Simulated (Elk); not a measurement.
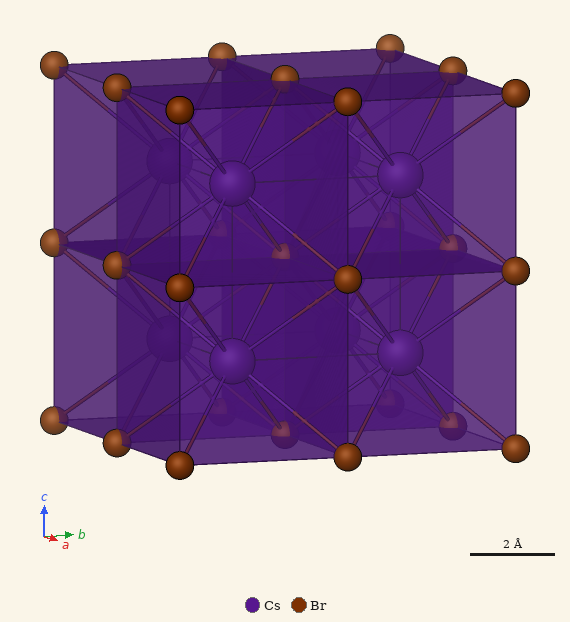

Fig. 1: The structure as given in the input (polyhedral view of the cell of the calculation, seen slightly off an axis; polyhedra are completed across the faces of the cell).

**Single-point calculation of CsBr**

- system: CsBr (Pm-3m, 2 atoms in the cell)
- method: DFT, TB-mBJ exchange potential with LDA correlation, all-electron APW+lo, Dirac cores, scalar-relativistic bands with second-variational spin-orbit coupling; ground state (Elk 11.2.3 (patched build))

The structure derives from an entry of the Crystallography Open Database. It belongs to a series of runs on one base structure; here: TB-mBJ with spin-orbit coupling.

### Input (elk.in)
```
tasks
  0

xctype
  100 208 12

rgkmax
  7.5

gmaxvr
  14.0

lmaxapw
  9

lmaxo
  7

lmaxi
  2

nrmtscf
  1.5

lradstp
  4

nempty
  5

epspot
  0.6

epsengy
  1e-07

maxscl
  120

swidth
  0.001

mixtype
  1

beta0
  0.15

spinorb
  .true.

cmagz
  .true.

sppath
  './'

avec
  8.09936617015 0.00000000000 0.00000000000
  0.00000000000 8.09936617015 0.00000000000
  0.00000000000 0.00000000000 8.09936617015

atoms
  2
  'Cs.in'
  1
  0.000000000000 0.000000000000 0.000000000000   0.000 0.000 0.000
  'Br.in'
  1
  0.500000000000 0.500000000000 0.500000000000   0.000 0.000 0.000

ngridk
  6 6 6
```

Launched with:
```bash
OMP_NUM_THREADS=1 elk
```

### Standard output
```
┌─────────────────────────────────┐
│ Elk code version 11.2.3 started │
└─────────────────────────────────┘

Info(readinput): the functional depends on the density's gradient
 twice the muffin-tin radial points are taken where nrmtscf is not given

┌──────────────────┐
│ Current task : 0 │
└──────────────────┘

Warning(chksvso): spin-orbit splittings by the second variation are low, by 9 per cent in xenon's
 p shell and 22 in radon's: local-orbitals by j (lorbdm 7 and 8, zora) mend levels alone

Warning(init1): few empty states an atom for a second variation :    5.000000000
 they are its basis, with spin, DFT+U, afieldc (12 by default), in Hartree-Fock and RDMFT; 30 and more for pressures

┌──────────────────┐
│ Elk code stopped │
└──────────────────┘
```

### INFO.OUT (set-up, first and last loops)
```
┌─────────────────────────┐
│ Elk code version 11.2.3 │
└─────────────────────────┘

All units are atomic (Hartree, Bohr, etc.)

┌─────────────────────────────────────────────────┐
│ Ground-state run starting from atomic densities │
└─────────────────────────────────────────────────┘

Lattice vectors :
   8.099366170       0.000000000       0.000000000
   0.000000000       8.099366170       0.000000000
   0.000000000       0.000000000       8.099366170

Reciprocal lattice vectors :
  0.7757625937       0.000000000       0.000000000
   0.000000000      0.7757625937       0.000000000
   0.000000000       0.000000000      0.7757625937

Unit cell volume      :    531.3162530
Brillouin zone volume :   0.4668598260

Muffin-tin inner radius fraction :   0.1000000000E-01

Nuclei treated as point charges

Species : 1 (Cs)
 parameters loaded from : Cs.in
 name : caesium
 nuclear charge    :   -55.00000000
 electronic charge :    55.00000000
 atomic mass :    242271.8146
 muffin-tin radius :    2.800000000
 number of radial points in muffin-tin :   1049
 inner part over the whole radius :   0.9908559772E-02
 number on inner part of muffin-tin    :    757
 approximate nuclear radius :   0.9115647269E-04
 number of mesh points to nuclear radius :    395
 atomic positions (lattice), magnetic fields (Cartesian) :
  1 :   0.00000000  0.00000000  0.00000000    0.00000000  0.00000000  0.00000000

Species : 2 (Br)
 parameters loaded from : Br.in
 name : bromine
 nuclear charge    :   -35.00000000
 electronic charge :    35.00000000
 atomic mass :    145656.0816
 muffin-tin radius :    2.400000000
 number of radial points in muffin-tin :    749
 inner part over the whole radius :   0.9348123233E-02
 number on inner part of muffin-tin    :    533
 approximate nuclear radius :   0.7858070945E-04
 number of mesh points to nuclear radius :    272
 atomic positions (lattice), magnetic fields (Cartesian) :
  1 :   0.50000000  0.50000000  0.50000000    0.00000000  0.00000000  0.00000000

Total number of atoms per unit cell :    2
Total muffin-tin volume :    149.8581584
 ratio of muffin-tin to unit cell volume :   0.2820507702

Spin treatment :
 spin-polarised
 spin-orbit coupling
 global magnetic field (Cartesian) :    0.000000000       0.000000000       0.000000000
 collinear magnetisation in z-direction

Number of Bravais lattice symmetries :   48
Number of crystal symmetries         :   48
Crystal has inversion symmetry
Real symmetric eigensolver will be used

k-point grid :      6     6     6
k-point offset :    0.000000000       0.000000000       0.000000000
k-point set is reduced with full crystal symmetry group
Total number of k-points :       20

Muffin-tin radius times maximum |G+k| :    7.500000000
 using average radius
Maximum |G+k| for APW functions       :    2.884615385
Maximum (1/2)|G+k|²                   :    4.160502959
Maximum |G| for potential and density :    14.00000000
Constant for pseudocharge density :   10
 order of it for each species :   17  17
 order of it for pair densities of each species (exact exchange by exxq0 0: 18) :   13   9
Radial integration step length :    4

G-vector grid sizes :     40    40    40
Number of G-vectors :    24573

Maximum angular momentum used for
 APW functions            :    9
 outer part of muffin-tin :    7
 inner part of muffin-tin :    2

Total nuclear charge    :   -90.00000000
Total core charge       :    54.00000000
Total valence charge    :    36.00000000
Total excess charge     :    0.000000000
Total electronic charge :    90.00000000

Effective Wigner radius, rₛ :    1.121176520

Number of empty states         :     10
Total number of valence states :     58
Total number of core states    :     54

Third-order local-orbitals added for an l without core states : T
Total number of local-orbitals :     52

Using Libxc version 7.0.0
Exchange-correlation functional :    100   208    12
 mgga_x_tb09; lda_c_pw
 gradient requirement :    6
 meta-GGA
 potential-only functional

Smearing type :    3
 Fermi-Dirac
Smearing width :   0.1000000000E-02
Effective electronic temperature (K) :    315.7750248

Mixing type :    1
 Adaptive linear mixing

Kohn-Sham potential initialised from atomic data

┌──────────────────────────────┐
│ Self-consistent loop started │
└──────────────────────────────┘

┌─────────────────┐
│ Loop number : 1 │
└─────────────────┘

Energies :
 Fermi                       :    -0.55348469277769
 sum of occupied eigenvalues :     -6606.6587097736
 electron kinetic            :      11139.592933301
 core electron kinetic       :      10587.626265449
 Coulomb                     :     -21386.306751090
 Coulomb potential           :     -16996.800236882
 nuclear-nuclear             :     -935.00944726163
 electron-nuclear            :     -23919.560125247
 Hartree                     :      3468.2628214190
 Madelung                    :     -12887.906632649
 xc potential                :     -749.45140619230
 xc effective B-field        :    -0.76967242504950E-13
 external B-field            :      0.0000000000000
 exchange                    :      0.0000000000000
 correlation                 :      0.0000000000000
 electron entropic           :    -0.24641504858927E-11
 total energy                :     -10246.713817789
 (external B-field energy excluded from total)

Charges :
 core                        :    54.00000000
 valence                     :    36.00000000
 interstitial                :    1.149743834
 muffin-tins (core leakage)
  species : 1 (Cs)
   atom 1                    :    53.62051737     (  0.2009675910E-05)
  species : 2 (Br)
   atom 1                    :    35.22973880     (  0.3673335122E-05)
 total in muffin-tins        :    88.85025617
 total calculated charge     :    89.99997572
 total charge                :    90.00000000
 error                       :   0.2428446615E-04

Moments :
 interstitial                :   0.4811728167E-28
 muffin-tins
  species : 1 (Cs)
   atom 1                    :  -0.2269304931E-25
  species : 2 (Br)
   atom 1                    :  -0.5162250676E-25
 total in muffin-tins        :  -0.7431555607E-25
 total moment                :  -0.7426743879E-25

Tran-Blaha '09 constant c :    1.491470746

[... loops left out ...]

┌──────────────────┐
│ Loop number : 24 │
└──────────────────┘

Energies :
 Fermi                       :     0.97765460574214E-01
 sum of occupied eigenvalues :     -6307.2398590422
 electron kinetic            :      10979.531170069
 core electron kinetic       :      10508.798837349
 Coulomb                     :     -21091.154802799
 Coulomb potential           :     -16900.540669126
 nuclear-nuclear             :     -935.00944726163
 electron-nuclear            :     -23424.066521425
 Hartree                     :      3267.9211658880
 Madelung                    :     -12640.884468236
 xc potential                :     -386.23035998511
 xc effective B-field        :    -0.10686111132625E-12
 external B-field            :      0.0000000000000
 exchange                    :      0.0000000000000
 correlation                 :      0.0000000000000
 electron entropic           :    -0.21688275830535E-11
 total energy                :     -10111.623632730
 (external B-field energy excluded from total)

Charges :
 core                        :    54.00000000
 valence                     :    36.00000000
 interstitial                :    3.256300895
 muffin-tins (core leakage)
  species : 1 (Cs)
   atom 1                    :    53.10977841     (  0.1067460176E-04)
  species : 2 (Br)
   atom 1                    :    33.63392069     (  0.1977245456E-04)
 total in muffin-tins        :    86.74369910
 total calculated charge     :    89.99992958
 total charge                :    90.00000000
 error                       :   0.7041885978E-04

Moments :
 interstitial                :   0.2367587064E-26
 muffin-tins
  species : 1 (Cs)
   atom 1                    :  -0.6638193330E-25
  species : 2 (Br)
   atom 1                    :   0.1670263544E-25
 total in muffin-tins        :  -0.4967929785E-25
 total moment                :  -0.4731171079E-25

Tran-Blaha '09 constant c :    1.300692513

┌──────────────────────────────┐
│ Self-consistent loop stopped │
└──────────────────────────────┘

Wrote STATE.OUT
```

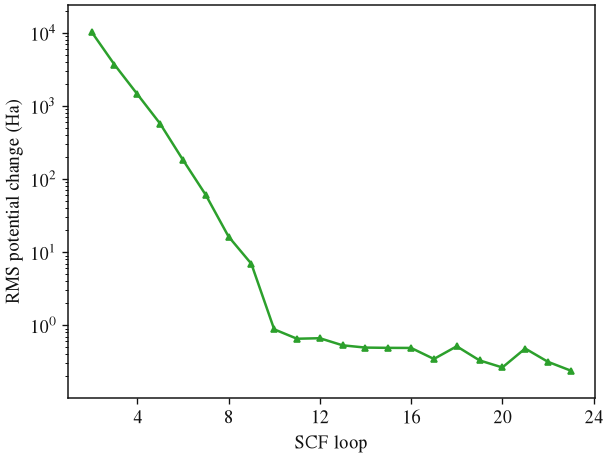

Fig. 2: Convergence of the self-consistent field: RMS potential change against the SCF loop. The residual lingers near 0.5 from about step 10 to 23 before it falls again.

### Summary

| quantity | value |
| --- | --- |
| outcome | converged |
| space group (tolerance 0.01 Å) | Pm-3m (221) |
| energy without exchange and correlation | −10111.623633 hartree |
| Fermi energy | 0.097765 hartree |
| gap on the k-point mesh | 5.94 eV |
| hardware | 1 thread of Arm Neoverse V2, 24 GiB of memory available, shared host |
| wall time | 78 s |
| peak memory | 0.11 GiB |

### Remarks

The program warns: spin-orbit splittings by the second variation are low, by 9 per cent in xenon's p shell and 22 in radon's: local-orbitals by j (lorbdm 7 and 8, zora) mend levels alone; few empty states an atom for a second variation :    5.000000000 they are its basis, with spin, DFT+U, afieldc (12 by default), in Hartree-Fock and RDMFT; 30 and more for pressures.
